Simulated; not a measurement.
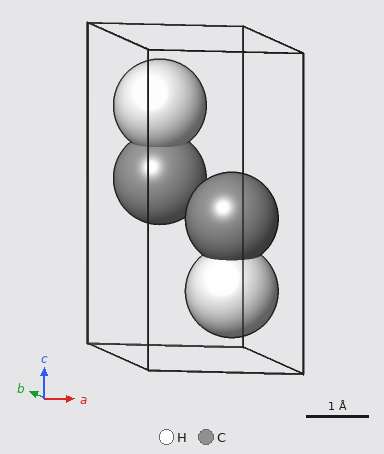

The figure gives a space-filling picture of the atoms, viewed slightly off an axis. The conventional unit cell is drawn as a box.

HC, space group P-3m1 (No. 164), a = 2.53 Å, b = 2.53 Å, c = 5.26 Å, α = 90.00°, β = 90.00°, γ = 120.00°.

The numbers come from DFT PBEsol, scalar-relativistic, plane waves, PAW, using plane waves up to 420 eV, 12×12×6 k-mesh, Gaussian smearing of 0.05 eV, no spin polarisation.

### Is it conducting or gapped at this level?

A semiconductor at this level, with a gap of 2.17 eV on the k-mesh (the true edges may lie between mesh points, so the gap can be somewhat smaller).

### Give the pressure and its sign.

The computed pressure is -11.7 GPa (stretched: it would shrink). The stress isn't hydrostatic: its largest component is 30.3 GPa in size.

The structure comes from a structure listed in the Materials Project. The cell was then strained or its atoms displaced on purpose. The program was used for an electronic-structure calculation on it.

At this level of theory the cell isn't at rest (stretched, at -12 GPa and forces up to 1.9 eV/Å), so its distances can differ from those at equilibrium, the more so the softer the solid.

Cost: the PBEsol single point behind this (4 atoms in its input) needed 0.68 s (wall time) on one thread (processor not recorded). The program was a development build.
